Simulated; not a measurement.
Input file:

```
crystal:
  lattice:
    - [4.15045226, 0.0, 0.0]
    - [0.0, 4.15045226, 0.0]
    - [0.0, 0.0, 5.96197231]
  atoms:
    - { symbol: Cd, position: [0.0, 0.0, 0.0] }
    - { symbol: Se, position: [0.5, 0.0, 0.27392259] }
    - { symbol: Se, position: [0.0, 0.5, 0.72607741] }
    - { symbol: Zn, position: [0.5, 0.5, 0.5] }
hamiltonian:
  xc: revpbe
  pseudopotentials: { kind: paw }
kpoints:
  mp_grid: { grid: [5, 5, 4] }
  band_path:
    path:
      - [[0.0, 0.0, 0.0], [0.0, 0.5, 0.0], [0.5, 0.5, 0.0], [0.0, 0.0, 0.0], [0.0, 0.0, 0.5], [0.0, 0.5, 0.5], [0.5, 0.5, 0.5], [0.0, 0.0, 0.5]]
      - [[0.0, 0.5, 0.0], [0.0, 0.5, 0.5]]
      - [[0.5, 0.5, 0.0], [0.5, 0.5, 0.5]]
    npoints: 14
scf:
  occupations: { method: fermi_dirac, width: 0.05 }
  n_extra_bands: 10
output:
  forces: true
  stress: true
  eigenvalues: true
  fatbands: false
  write_density: true
  write_potential: true
  elf: true
  volumetric_format: npy
```

Run with:

```sh
dft run input.yaml --threads 2 --pin off --max-ram 5632MiB --backend cpu --events-out ev --progress --plain --runs-dir out
```

Below, planes, directions and counts refer to the conventional cell (a = 4.15 Å, b = 4.15 Å, c = 5.96 Å, α = 90.00°, β = 90.00°, γ = 90.00°).

Space group P-4m2; a structure from a database of computed crystals, not necessarily the ambient phase; computed pressure about 3 GPa in this cell.

Computed with an electronic-structure code, Kohn-Sham DFT of a periodic cell, revPBE, built-in PAW.

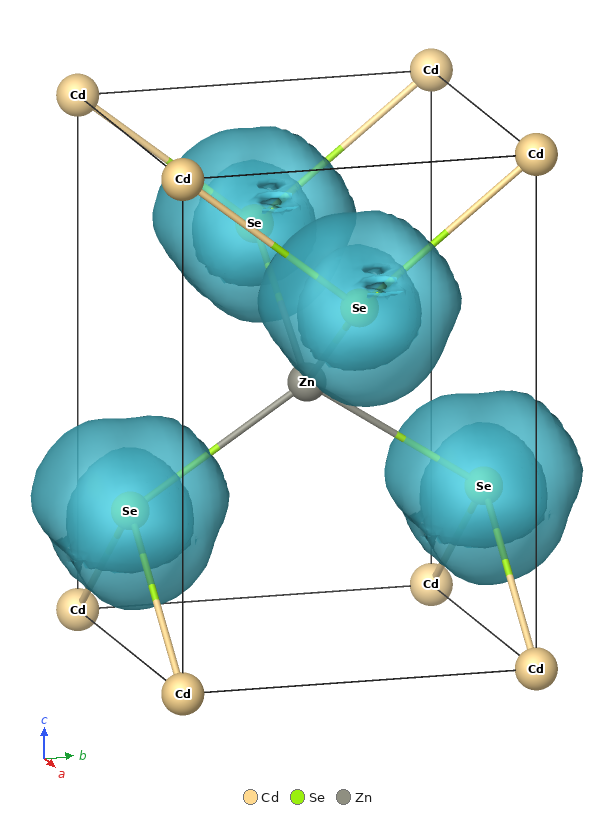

ZnCdSe2. Isosurface of the ELF at 0.75 (cyan), seen slightly off an axis. Core shells and regions of very low density are left out. Sticks mark near contacts.

Core electrons are frozen (PAW), and the valence fields are smoothed inside the atomic spheres.

Q: Identify the bonds, lone pairs and shells in this picture.

A: The surface consists of two regions wrapped around Se (the valence shell of each), counted in one cell of 4 atoms. Any copies at cell faces, edges or corners count once.

Values along the shortest contacts:
Zn–Se (2.47 Å): the ELF is about 0.60 at the midpoint. Cd–Se (2.64 Å): the ELF is about 0.40 at the midpoint.

Q: Does the calculation give a band gap?

A: It is gapped, with a Kohn–Sham gap of 0.91 eV on the k-point mesh (the band edges may lie off the mesh, which would make the gap smaller).

Cost: the revPBE band structure behind this (4 atoms in its input) took 23 s of wall time on 2 threads of Intel Xeon Platinum 8259CL (Skylake/Cascade Lake), with a peak memory of 0.61 GiB. The host was shared with other jobs. The program was a development build.
